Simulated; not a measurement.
System: Ta2O5, space group C2, 7 atoms in the cell.

```cif
data_structure
_symmetry_space_group_name_H-M 'P 1'
_symmetry_Int_Tables_number 1
_cell_length_a 3.5137
_cell_length_b 3.5137
_cell_length_c 5.8534
_cell_angle_alpha 76.571
_cell_angle_beta 76.571
_cell_angle_gamma 83.931
_cell_volume 68.27
loop_
_atom_site_label
_atom_site_type_symbol
_atom_site_fract_x
_atom_site_fract_y
_atom_site_fract_z
_atom_site_occupancy
Ta1 Ta 0.21720 0.21720 0.73040 1
Ta2 Ta 0.78280 0.78280 0.26960 1
O1 O 0.35300 0.02500 0.06600 1
O2 O 0.97500 0.64700 0.93400 1
O3 O 0.77100 0.40900 0.67700 1
O4 O 0.59100 0.22900 0.32300 1
O5 O 0.20100 0.79900 0.50000 1
```

DFT with r2SCAN, PAW plane waves, no spin polarisation, 7×7×4 k mesh, Fermi-Dirac smearing of 0.1 eV.

Predict the main features of the density of states.

There is a gap; over the k points computed it is 0.78 eV. By projected weight, the top eV of the valence band is O almost alone; the bottom eV of the conduction band is Ta (85 %) and O (15 %). The upper group of valence states starts about 9.0 eV under the valence-band top (which lies at −0.4 eV on this axis), with a gap beneath it; it holds about 30 electrons a cell.

The atoms aren't at rest in this cell (largest force 10.0 eV/Å), so the relaxed material can differ. The cell is at 24 GPa in this functional. Spin-orbit coupling is left out, which matters for Ta.

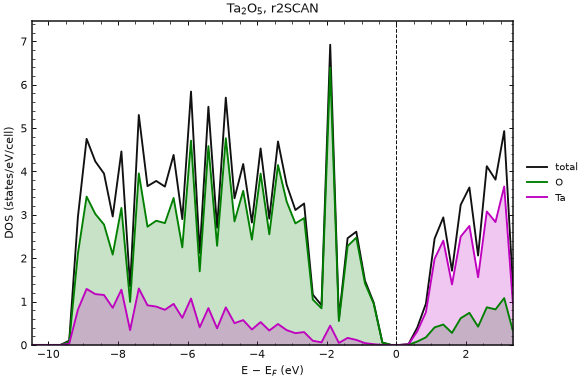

Density of states. Energies are counted from the Fermi level. The partial curves are projected on Löwdin-orthogonalised atomic shells.

The run behind this (7 atoms in its input) took 2.2 min on one thread (processor not recorded). The program was a development build.
